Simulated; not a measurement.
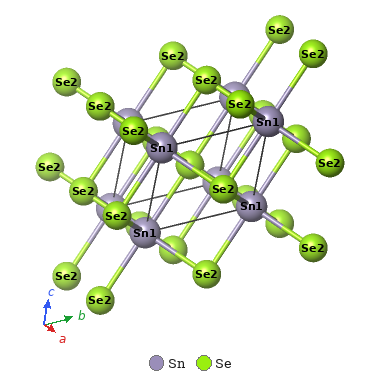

The system is SnSe (Fm-3m, No. 225; 2 atoms in the cell); the picture shows the reference structure. The cell is strained homogeneously, by one strain along x and y and another along z, with fractional coordinates fixed (x, y and z along the cube axes). Coordinates scanned: (1) strain along x and y; (2) strain along z. The scan uses a 5 × 5 grid. Points are written as (first, second). All energies are given in meV/atom relative to the lowest grid point. The reference cell is the one listed in the database, not relaxed at this level. Level of theory: DFT LDA, scalar-relativistic, plane waves, PAW. Settings: cutoff 420 eV, k-mesh 8×8×8, gaussian smearing 0.05 eV, no spin polarisation.

Its coordinates:

```xyz
2
Lattice="0.0000 3.0100 3.0100 3.0100 0.0000 3.0100 3.0100 3.0100 0.0000" Properties=species:S:1:pos:R:3 pbc="T T T"
Sn    0.0000    0.0000    0.0000
Se    3.0100    3.0100    3.0100
```

Range: strain along x and y from −5.0 to 5.0 %; strain along z from −5.0 to 5.0 %.

What landscape does the calculation give?

The lowest grid point is at (−2.5 %, −2.5 %). No other kind of well shows on this grid. The highest grid point, (5.0 %, 5.0 %), lies 180 meV/atom above the lowest. Round the minimum the two coordinates are weakly coupled (coupling 0.10 in units of the two stiffnesses).

```
strain along z ↓, strain along x and y →  −5.0  −2.5  0.0  2.5  5.0
                                     5.0    66    48   67  113  180
                                     2.5    43    22   38   82  146
                                     0.0    28     5   18   59  121
                                    −2.5    26     0   11   49  108
                                    −5.0    41    12   21   56  112
```

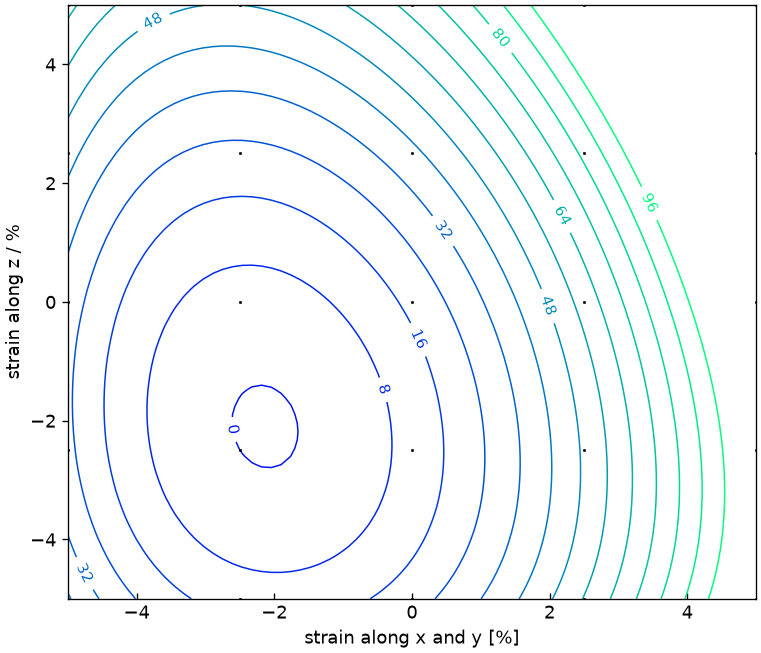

The picture shows contour lines labelled in meV/atom (none above 96), dots at the grid points. Between grid points the surface is interpolated.
